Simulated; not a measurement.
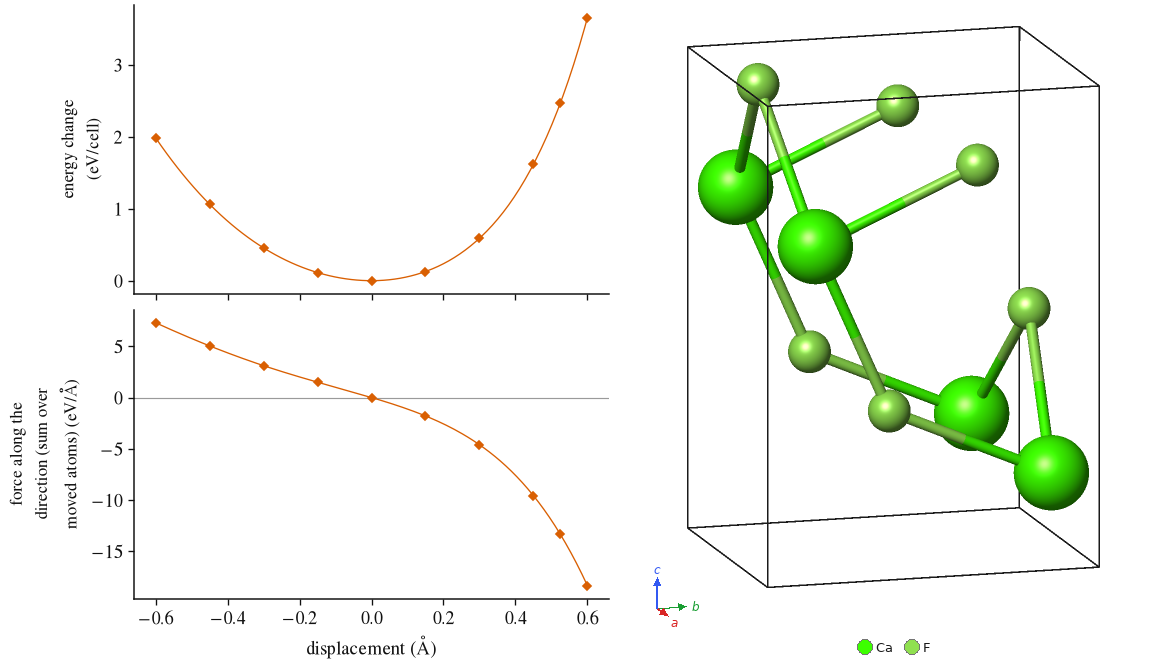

Caption: Energy change and force along the direction (sum over moved atoms) against displacement for CaF₂, space group Pmc2_1 (No. 26). The cell is drawn beside the plot.

The energy rises on both sides of the starting structure, which is therefore a minimum along this path. The energy change is 1.98 eV/cell at displacement −0.600 Å and 3.65 eV/cell at 0.600 Å; the lowest computed point is at displacement 0.000 Å (0.00 eV/cell), and no other minimum shows. The force along the direction (sum over moved atoms) falls from 7.3 eV/Å at displacement −0.600 Å to −18.4 eV/Å at 0.600 Å, and changes sign near 0.00 Å. The harmonic force constant k (E = k x²/2 near the start) is 10.4 eV/Å².

Computed with an electronic-structure code: one atom of a crystal moved along a line, all else fixed, by plane-wave density functional theory with PAW datasets, free energies less that of the undisturbed cell; scalar-relativistic. Level: LDA, no spin polarisation.

```tsv
setting	value
wave cutoff	420 eV
k mesh	8×6×4
occupations	Gaussian
smearing width	0.05 eV
k shift	(0, 0, 0) (mesh steps)
start	relaxed
moved atom	4
direction	(0, -0.9171, -0.3986) (Cartesian unit vector)
```

The given structure:
```xyz
6
Lattice="3.3910 0.0000 0.0000 0.0000 4.0454 0.0000 0.0000 0.0000 5.7751" Properties=species:S:1:pos:R:3 pbc="T T T"
Ca    0.0000    0.5832    4.0553
Ca    0.0000    3.4622    1.1678
F     1.6955    0.3698    5.6584
F     0.0000    2.5607    4.9147
F     0.0000    1.4847    2.0271
F     1.6955    3.6756    2.7708
```

Timing: 10 of the runs behind this (LDA single point; inputs of 6 atoms) took 25 to 43 s of wall time each (median 27 s), on one thread of Intel Xeon at 2.5 GHz (Skylake/Cascade Lake). Launch command: `dft run input.yaml --threads 1 --pin off --max-ram 2560MiB --backend cpu --events-out ev --progress --plain --runs-dir out`. The hosts were shared, and the program was a development build.
